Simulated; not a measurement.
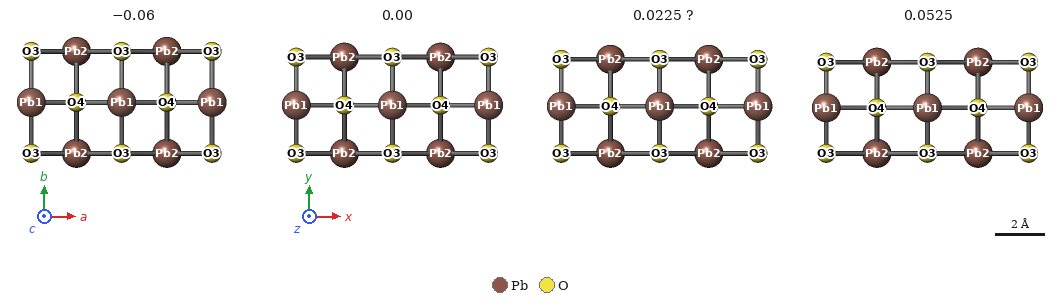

Energy scan for a crystal of PbO (P4/nmm), in which the cell is strained along x and oppositely along y, with the atoms kept at their fractional coordinates. x, y and z are the Cartesian axes of the input. The picture is a ball-and-stick view of the cell of the calculation, repeated 2 × 1 × 2 with one cell outlined, seen along the c axis.

Level of theory: DFT PBE, scalar-relativistic, plane waves, PAW. Set-up: plane-wave cutoff 420 eV; k-point mesh 8 × 8 × 6; occupations gaussian; smearing width 0.05 eV; no spin polarisation. Energies (free energies at the smearing named) are counted from the cell as listed in its source, which wasn't relaxed.

| strain | energy change (meV/atom) |
| --- | --- |
| −0.0600 | 37.6 |
| −0.0300 | 9.2 |
| 0.0000 | 0.0 |
| 0.0075 | 0.6 |
| 0.0150 | 2.3 |
| 0.0225 | ? |
| 0.0375 | 14.4 |
| 0.0450 | 20.8 |
| 0.0525 | 28.5 |

Question: One row is withheld. What is its energy?

Answer: A straight line between the two neighbours gives 6.3 meV/atom. A cubic through the four nearest rows (0.0075, 0.0150, 0.0375, 0.0450) gives, with Lagrange weights, (−0.3000)(0.6) + (1.0000)(2.3) + (0.5000)(14.4) + (−0.2000)(20.8) = 5.2 meV/atom. The calculation gives 5.1 meV/atom, so the cubic is 0.1 meV/atom too high and the straight line 1.2 meV/atom too high, as the curve bends upwards here.

The whole profile:

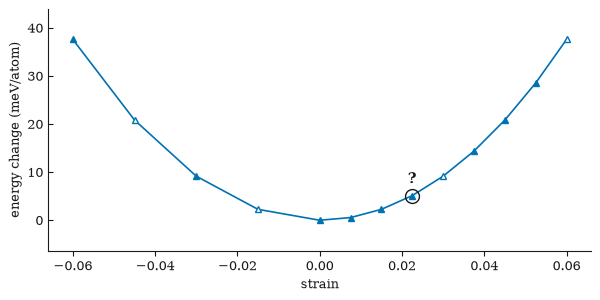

Limits of the set-up: without a dispersion correction the spacing of layers or molecules that only dispersion holds together is unreliable.

Time and hardware: 9 of the runs behind this (PBE single point; inputs of 4 atoms) took 7.3 to 16 s of wall time each (median 12 s), on one thread of Arm Neoverse V1. Launch command: `dft run input.yaml --threads 1 --pin off --max-ram 2560MiB --backend cpu --events-out ev --progress --plain --runs-dir out`. The hosts were shared, and the program was a development build.
